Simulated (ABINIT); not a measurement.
## Geometry relaxation, with input and output: HfO2 (part 1 of 4)

System: HfO2 (P4₂/nmc, 6 atoms in the cell).
Method: Kohn-Sham DFT of a periodic cell, PBEsol, JTH PAW PBE v2.0, no spin polarisation (ABINIT 10.8.3).

The structure derives from a Materials Project entry.

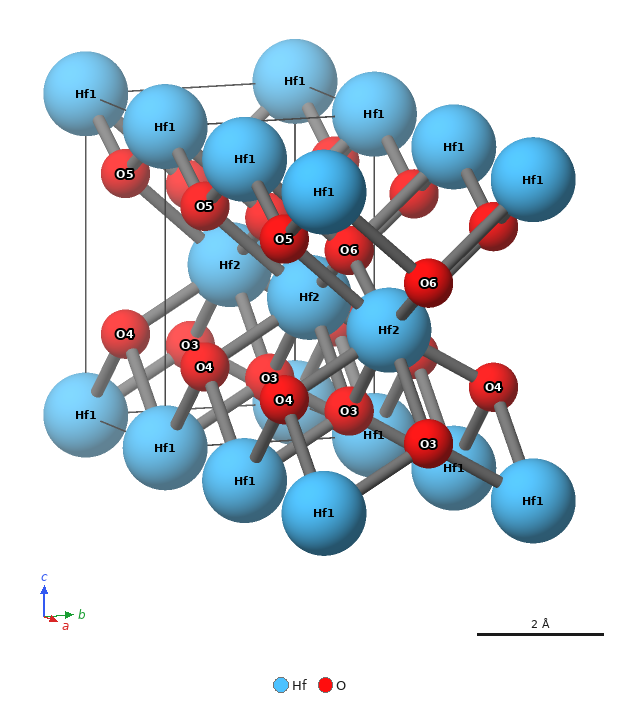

*The input geometry (ball-and-stick view of the cell of the calculation, repeated 3 × 1 × 1, seen slightly off an axis; atoms are numbered from 1 in the order of the input).*

## Input
```
# Pseudopotentials
pp_dirpath "./"
pseudos "Hf.GGA_PBE-JTH.xml, O.GGA_PBE-JTH.xml"

# Structure
acell 3*1.0 Angstrom
rprim
     3.5580193300     0.0000000000     0.0000000000
     0.0000000000     3.5580193300     0.0000000000
     0.0000000000     0.0000000000     5.1718612100
ntypat 2
znucl 72 8
natom 6
typat 1 1 2 2 2 2
xred
     0.0000000000     0.0000000000     0.0000000000
     0.5000000000     0.5000000000     0.5000000000
     0.0000000000     0.5000000000     0.1972078800
     0.5000000000     0.0000000000     0.3027921200
     0.5000000000     0.0000000000     0.8027921200
     0.0000000000     0.5000000000     0.6972078800
chkprim 0
chksymtnons 0
tolsym 1.0e-6

# Plane-wave basis
ecut 23.0
pawecutdg 45.0
pawxcdev 0
pawovlp -1

# k points
kptopt 1
ngkpt 5 5 3
nshiftk 1
shiftk 0.0 0.0 0.0

# Exchange and correlation
ixc -116133

# Bands and occupations
nband 29
occopt 3
tsmear 0.05 eV

# SCF cycle
nstep 100
tolvrs 1.0e-9

# Output
iomode 3
prtwf 0
prtden 0
prteig 0
prtebands 0
enunit 1

# Relaxation
ionmov 22
ntime 60
tolmxf 0.0001
optcell 2
dilatmx 1.08
ecutsm 0.5
```

Machine: 1 thread of Arm Neoverse V2, 24 GiB of memory available, shared host.

Command:
```bash
abinit run.abi > log 2>&1
```

## Log
```
.Version 10.8.3 of ABINIT
 Symmetries : space group P4_2/n m c (#137); Bravais tP (primitive tetrag.)
================================================================================
 Values of the parameters that define the memory need of the present run
     intxc =       0    ionmov =      22      iscf =      17    lmnmax =      18
     lnmax =       6     mgfft =      48  mpssoang =       3    mqgrid =    3188
     natom =       6  nloc_mem =       2    nspden =       1   nspinor =       1
    nsppol =       1      nsym =      16    n1xccc =       1    ntypat =       2
    occopt =       3   xclevel =       2
       mpw =        2952          nfft =       49152          nkpt =          12
 PAW method is used; the additional fine FFT grid is defined by:
   mgfftf=        64    nfftf =    129600
================================================================================
================================================================================

--------------------------------------------------------------------------------
------------- Echo of variables that govern the present computation ------------
--------------------------------------------------------------------------------
 -outvars: echo values of preprocessed input variables --------
            acell      1.8897261259E+00  1.8897261259E+00  1.8897261259E+00 Bohr
              amu      1.78490000E+02  1.59994000E+01
          chkprim           0
      chksymtnons           0
          dilatmx      1.08000000E+00
             ecut      2.30000000E+01 Hartree
           ecutsm      5.00000000E-01 Hartree
           enunit           1
           ionmov          22
              ixc     -116133
         kptrlatt        5    0    0      0    5    0      0    0    3
          kptrlen      2.93202037E+01
            natom           6
            nband          29
            ngfft          32      32      48
          ngfftdg          45      45      64
             nkpt          12
            nstep         100
             nsym          16
            ntime          60
           ntypat           2
           occopt           3
          optcell           2
        pawecutdg      4.50000000E+01 Hartree
          pawovlp     -1.0000000000E+00
         pawxcdev           0
           prtden           0
        prtebands           0
           prteig           0
            prtwf           0
            rprim      3.5580193300E+00  0.0000000000E+00  0.0000000000E+00
                       0.0000000000E+00  3.5580193300E+00  0.0000000000E+00
                       0.0000000000E+00  0.0000000000E+00  5.1718612100E+00
          spgroup         137
           tolmxf      1.00000000E-04
           tolsym      1.00000000E-06
           tolvrs      1.00000000E-09
           tsmear      1.83746611E-03 Hartree
            typat      1  1  2  2  2  2
           useylm           1
           xangst      0.0000000000E+00  0.0000000000E+00  0.0000000000E+00
                       1.7790096650E+00  1.7790096650E+00  2.5859306050E+00
                       0.0000000000E+00  1.7790096650E+00  1.0199317849E+00
                       1.7790096650E+00  0.0000000000E+00  1.5659988201E+00
                       1.7790096650E+00  0.0000000000E+00  4.1519294251E+00
                       0.0000000000E+00  1.7790096650E+00  3.6058623899E+00
            xcart      0.0000000000E+00  0.0000000000E+00  0.0000000000E+00
                       3.3618410422E+00  3.3618410422E+00  4.8867006241E+00
                       0.0000000000E+00  3.3618410422E+00  1.9273917405E+00
                       3.3618410422E+00  0.0000000000E+00  2.9593088835E+00
                       3.3618410422E+00  0.0000000000E+00  7.8460095076E+00
                       0.0000000000E+00  3.3618410422E+00  6.8140923646E+00
             xred      0.0000000000E+00  0.0000000000E+00  0.0000000000E+00
                       5.0000000000E-01  5.0000000000E-01  5.0000000000E-01
                       0.0000000000E+00  5.0000000000E-01  1.9720788000E-01
                       5.0000000000E-01  0.0000000000E+00  3.0279212000E-01
                       5.0000000000E-01  0.0000000000E+00  8.0279212000E-01
                       0.0000000000E+00  5.0000000000E-01  6.9720788000E-01
            znucl       72.00000    8.00000

================================================================================

 chkinp: Checking input parameters for consistency.

================================================================================
== DATASET  1 ==================================================================

--- !DatasetInfo
iteration_state: {dtset: 1, }
dimensions: {natom: 6, nkpt: 12, mband: 29, nsppol: 1, nspinor: 1, nspden: 1, mpw: 2952, }
cutoff_energies: {ecut:  23.0, pawecutdg:  45.0, }
electrons: {nelect:   4.80000000E+01, charge:   0.00000000E+00, occopt:   3.00000000E+00, tsmear:   1.83746611E-03, }
meta: {optdriver: 0, ionmov: 22, optcell: 2, iscf: 17, paral_kgb: 0, }
...

 Real(R)+Recip(G) space primitive vectors, cartesian coordinates (Bohr,Bohr^-1):
 R(1)=  6.7236821  0.0000000  0.0000000  G(1)=  0.1487280  0.0000000  0.0000000
 R(2)=  0.0000000  6.7236821  0.0000000  G(2)=  0.0000000  0.1487280  0.0000000
 R(3)=  0.0000000  0.0000000  9.7734012  G(3)=  0.0000000  0.0000000  0.1023185
 Unit cell volume ucvol=  4.4183495E+02 bohr^3
 Angles (23,13,12)=  9.00000000E+01  9.00000000E+01  9.00000000E+01 degrees

 Coarse grid specifications (used for wave-functions):

 getcut: wavevector=  0.0000  0.0000  0.0000  ngfft=  32  32  48
         ecut(hartree)=     26.827   => boxcut(ratio)=   2.04122

 Fine grid specifications (used for densities):

 getcut: wavevector=  0.0000  0.0000  0.0000  ngfft=  45  45  64
         ecut(hartree)=     52.488   => boxcut(ratio)=   2.00655

--- Pseudopotential description ------------------------------------------------
- pspini: atom type   1  psp file is ./Hf.GGA_PBE-JTH.xml
 Pseudopotential format is: paw10
 basis_size (lnmax)=  6 (lmn_size= 18), orbitals=   0   0   1   1   2   2
 Spheres core radius: rc_sph= 2.41119446
 Shapefunction is SIN type: shapef(r)=[sin(pi*r/rshp)/(pi*r/rshp)]**2
 Radius for shape functions =  2.41119446
 Compensation charge density is not taken into account in XC energy/potential

- pspini: atom type   2  psp file is ./O.GGA_PBE-JTH.xml
 Pseudopotential format is: paw10
 basis_size (lnmax)=  4 (lmn_size=  8), orbitals=   0   0   1   1
 Spheres core radius: rc_sph= 1.41465230
 Shapefunction is SIN type: shapef(r)=[sin(pi*r/rshp)/(pi*r/rshp)]**2
 Radius for shape functions =  1.20231231
 Compensation charge density is not taken into account in XC energy/potential

   9.79319831E+03                                ecore*ucvol(ha*bohr**3)
--------------------------------------------------------------------------------

================================================================================

=== [ionmov=22] Limited-memory Broyden-Fletcher-Goldfarb-Shanno method
================================================================================

--- Iteration: ( 1/60) Internal Cycle: (1/1)
--------------------------------------------------------------------------------

---SELF-CONSISTENT-FIELD CONVERGENCE--------------------------------------------

--- !BeginCycle
iteration_state: {dtset: 1, itime: 1, icycle: 1, }
solver: {iscf: 17, nstep: 100, nline: 4, wfoptalg: 10, }
tolerances: {tolvrs: 1.00E-09, }
...

     iter   Etot(hartree)      deltaE(h)  residm     nres2
 ETOT  1  -161.98571147972    -1.620E+02 3.149E+00 1.877E+01
 ETOT  2  -165.08862980614    -3.103E+00 6.326E-02 1.597E+01
 ETOT  3  -165.03405706745     5.457E-02 1.266E-02 1.148E+01
 ETOT  4  -165.08516420399    -5.111E-02 1.247E-02 2.017E+01
 ETOT  5  -165.02917187715     5.599E-02 6.113E-03 1.211E-01
 ETOT  6  -165.03398541445    -4.814E-03 2.319E-03 9.733E-02
 ETOT  7  -165.03396210080     2.331E-05 1.623E-03 5.574E-02
 ETOT  8  -165.03384939499     1.127E-04 2.198E-03 1.178E-03
 ETOT  9  -165.03385489675    -5.502E-06 6.129E-04 1.222E-03
 ETOT 10  -165.03385300544     1.891E-06 8.964E-04 7.408E-05
 ETOT 11  -165.03385294607     5.937E-08 2.534E-04 2.109E-06
 ETOT 12  -165.03385293991     6.166E-09 3.744E-04 4.381E-07
 ETOT 13  -165.03385293992    -1.148E-11 1.620E-04 2.413E-08
 ETOT 14  -165.03385293991     6.736E-12 2.540E-04 8.351E-09
 ETOT 15  -165.03385293991     2.842E-12 1.301E-04 3.143E-09
 ETOT 16  -165.03385293990     4.405E-12 2.135E-04 1.158E-10

 At SCF step   16       nres2   =  1.16E-10 < tolvrs=  1.00E-09 =>converged.

 Cartesian components of stress tensor (hartree/bohr^3)
  sigma(1 1)=  6.79606913E-06  sigma(3 2)=  0.00000000E+00
  sigma(2 2)=  6.79606913E-06  sigma(3 1)=  0.00000000E+00
  sigma(3 3)=  3.25188839E-05  sigma(2 1)=  0.00000000E+00

--- !ResultsGS
iteration_state: {dtset: 1, itime: 1, icycle: 1, }
comment   : Summary of ground state results
lattice_vectors:
- [  6.7236821,   0.0000000,   0.0000000, ]
- [  0.0000000,   6.7236821,   0.0000000, ]
- [  0.0000000,   0.0000000,   9.7734012, ]
lattice_lengths: [   6.72368,    6.72368,    9.77340, ]
lattice_angles: [ 90.000,  90.000,  90.000, ] # degrees, (23, 13, 12)
lattice_volume:   4.4183495E+02
convergence: {deltae:  4.405E-12, res2:  1.158E-10, residm:  2.135E-04, diffor: null, }
etotal    :  -1.65033853E+02
entropy   :   0.00000000E+00
fermie    :   7.72641522E-02
cartesian_stress_tensor: # hartree/bohr^3
- [  6.79606913E-06,   0.00000000E+00,   0.00000000E+00, ]
- [  0.00000000E+00,   6.79606913E-06,   0.00000000E+00, ]
- [  0.00000000E+00,   0.00000000E+00,   3.25188839E-05, ]
pressure_GPa:  -4.5221E-01
xred      :
- [  0.0000E+00,   0.0000E+00,   0.0000E+00, Hf]
- [  5.0000E-01,   5.0000E-01,   5.0000E-01, Hf]
- [  0.0000E+00,   5.0000E-01,   1.9721E-01,  O]
- [  5.0000E-01,   0.0000E+00,   3.0279E-01,  O]
- [  5.0000E-01,   0.0000E+00,   8.0279E-01,  O]
- [  0.0000E+00,   5.0000E-01,   6.9721E-01,  O]
cartesian_forces: # hartree/bohr
- [  9.38605836E-31,  -0.00000000E+00,  -7.22801448E-20, ]
- [ -9.38605836E-31,  -0.00000000E+00,  -7.22801448E-20, ]
- [ -0.00000000E+00,  -0.00000000E+00,   1.90180049E-03, ]
- [ -0.00000000E+00,  -0.00000000E+00,  -1.90180049E-03, ]
- [ -0.00000000E+00,  -0.00000000E+00,  -1.90180049E-03, ]
- [ -0.00000000E+00,  -0.00000000E+00,   1.90180049E-03, ]
force_length_stats: {min:   7.22801448E-20, max:   1.90180049E-03, mean:   1.26786699E-03, }
...

 Integrated electronic density in atomic spheres:
 ------------------------------------------------
 Atom  Sphere_radius  Integrated_density
    1        2.41119          9.54495154
    2        2.41119          9.53081320
    3        1.41465          4.61328281
    4        1.41465          4.61479931
    5        1.41465          4.61328281
    6        1.41465          4.61479931

---OUTPUT-----------------------------------------------------------------------

 Cartesian coordinates (xcart) [bohr]
  0.00000000000000E+00  0.00000000000000E+00  0.00000000000000E+00
  3.36184104219295E+00  3.36184104219295E+00  4.88670062405302E+00
  0.00000000000000E+00  3.36184104219295E+00  1.92739174052835E+00
  3.36184104219295E+00  0.00000000000000E+00  2.95930888352467E+00
  3.36184104219295E+00  0.00000000000000E+00  7.84600950757769E+00
  0.00000000000000E+00  3.36184104219295E+00  6.81409236458136E+00
 Reduced coordinates (xred)
  0.00000000000000E+00  0.00000000000000E+00  0.00000000000000E+00
  5.00000000000000E-01  5.00000000000000E-01  5.00000000000000E-01
  0.00000000000000E+00  5.00000000000000E-01  1.97207880000000E-01
  5.00000000000000E-01  0.00000000000000E+00  3.02792120000000E-01
  5.00000000000000E-01  0.00000000000000E+00  8.02792120000000E-01
  0.00000000000000E+00  5.00000000000000E-01  6.97207880000000E-01
 Cartesian forces (fcart) [Ha/bohr]; max,rms= 1.90180E-03 8.96517E-04 (free atoms)
  9.38605835695828E-31 -0.00000000000000E+00 -7.22801448323670E-20
 -9.38605835695828E-31 -0.00000000000000E+00 -7.22801448323670E-20
 -0.00000000000000E+00 -0.00000000000000E+00  1.90180048727449E-03
 -0.00000000000000E+00 -0.00000000000000E+00 -1.90180048727449E-03
 -0.00000000000000E+00 -0.00000000000000E+00 -1.90180048727449E-03
 -0.00000000000000E+00 -0.00000000000000E+00  1.90180048727449E-03
 Gradient of E wrt nuclear positions in reduced coordinates (gred)
 -6.31088724176810E-30 -0.00000000000000E+00  7.06422857717940E-19
  6.31088724176810E-30  0.00000000000000E+00  7.06422857717940E-19
 -0.00000000000000E+00 -0.00000000000000E+00 -1.85870592559771E-02
  0.00000000000000E+00  0.00000000000000E+00  1.85870592559771E-02
  0.00000000000000E+00  0.00000000000000E+00  1.85870592559771E-02
 -0.00000000000000E+00 -0.00000000000000E+00 -1.85870592559771E-02
 Scale of Primitive Cell (acell) [bohr]
  1.88972612590778E+00  1.88972612590778E+00  1.88972612590778E+00
 Real space primitive translations (rprimd) [bohr]
  6.72368208438590E+00  0.00000000000000E+00  0.00000000000000E+00
  0.00000000000000E+00  6.72368208438590E+00  0.00000000000000E+00
  0.00000000000000E+00  0.00000000000000E+00  9.77340124810604E+00
 Unitary Cell Volume (ucvol) [Bohr^3]=  4.41834953828263E+02
 Angles (23,13,12)= [degrees]
  9.00000000000000E+01  9.00000000000000E+01  9.00000000000000E+01
 Lengths [Bohr]
  6.72368208438590E+00  6.72368208438590E+00  9.77340124810604E+00
 Stress tensor in cartesian coordinates (strten) [Ha/bohr^3]
  6.79606913423642E-06  0.00000000000000E+00  0.00000000000000E+00
  0.00000000000000E+00  6.79606913422948E-06  0.00000000000000E+00
  0.00000000000000E+00  0.00000000000000E+00  3.25188839343377E-05
 Total energy (etotal) [Ha]= -1.65033852939905E+02

--- Iteration: ( 2/60) Internal Cycle: (1/1)
--------------------------------------------------------------------------------

---SELF-CONSISTENT-FIELD CONVERGENCE--------------------------------------------

--- !BeginCycle
iteration_state: {dtset: 1, itime: 2, icycle: 1, }
solver: {iscf: 17, nstep: 100, nline: 4, wfoptalg: 10, }
tolerances: {tolvrs: 1.00E-09, }
...

     iter   Etot(hartree)      deltaE(h)  residm     nres2
 ETOT  1  -165.03393358777    -1.650E+02 4.661E-02 2.596E-02
 ETOT  2  -165.03389716211     3.643E-05 4.328E-04 1.103E-02
 ETOT  3  -165.03387895263     1.821E-05 3.350E-04 7.179E-04
 ETOT  4  -165.03387898034    -2.771E-08 5.092E-04 4.690E-05
 ETOT  5  -165.03387903996    -5.962E-08 3.686E-04 8.821E-06
 ETOT  6  -165.03387907461    -3.464E-08 5.329E-04 1.757E-06
 ETOT  7  -165.03387907257     2.036E-09 3.500E-04 2.747E-07
 ETOT  8  -165.03387907296    -3.892E-10 4.793E-04 2.241E-08
 ETOT  9  -165.03387907297    -1.160E-11 2.868E-04 1.011E-08
 ETOT 10  -165.03387907297     2.444E-12 3.744E-04 1.024E-10

 At SCF step   10       nres2   =  1.02E-10 < tolvrs=  1.00E-09 =>converged.
```

The PBEsol cell relaxation behind this (6 atoms in its input) took 3.5 min on one thread of Arm Neoverse V2. The machine was shared, so the time is rough.
